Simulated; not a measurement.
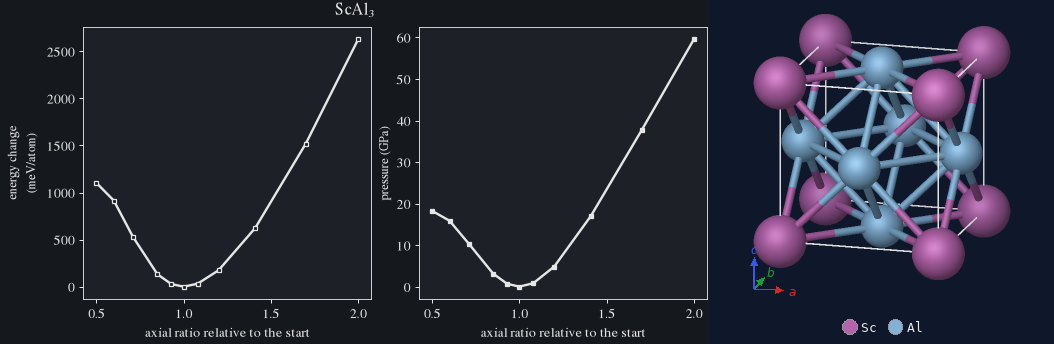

The picture above shows the energy change and pressure against relative axial ratio for ScAl₃, space group Pm-3m (No. 221). The cell is drawn beside the plot.

Structure:
```
CELL_PARAMETERS angstrom
4.10533 0.00000 0.00000
0.00000 4.10533 0.00000
0.00000 0.00000 4.10533
ATOMIC_POSITIONS crystal
Sc 0.00000 0.00000 0.00000
Al 0.50000 0.00000 0.50000
Al 0.00000 0.50000 0.50000
Al 0.50000 0.50000 0.00000
```

How it was computed, with an electronic-structure code: deformation of a crystal at fixed volume, lengths along the axis scaled against those across it, fractional coordinates fixed, by plane-wave density functional theory with PAW datasets, free energies less that of the undisturbed cell, pressure positive in compression; scalar-relativistic. Level: PBE, no spin polarisation.

- wave cutoff: 420 eV
- k mesh: 14×14×14
- occupations: Gaussian
- smearing width: 0.15 eV
- k shift: (0, 0, 0) (mesh steps)
- start: relaxed
- path: trigonal
- axis direction: (0.5774, 0.5774, 0.5774) (Cartesian unit vector)

Q: Where is the energy change lowest, and are there other minima?

A: The lowest computed point is at relative axial ratio 1.00 (0 meV/atom), in a single well.

Q: Read off the course of the pressure.

A: It goes from 18.3 GPa at relative axial ratio 0.50 to 59.6 GPa at 2.00, not monotonically, with a low of 0.0 GPa at 1.00.

Limits of the calculation: no spin polarisation, a magnetic state may lie lower.

Time and hardware: 11 of the runs behind this (PBE single point; inputs of 4 atoms) needed 4.5 to 14 s of wall time each (median 13 s), on one thread of Arm Neoverse V2. Launch command: `dft run input.yaml --threads 1 --pin off --max-ram 2560MiB --backend cpu --events-out ev --progress --plain --runs-dir out`. The hosts were shared with other jobs. The program was a development build.
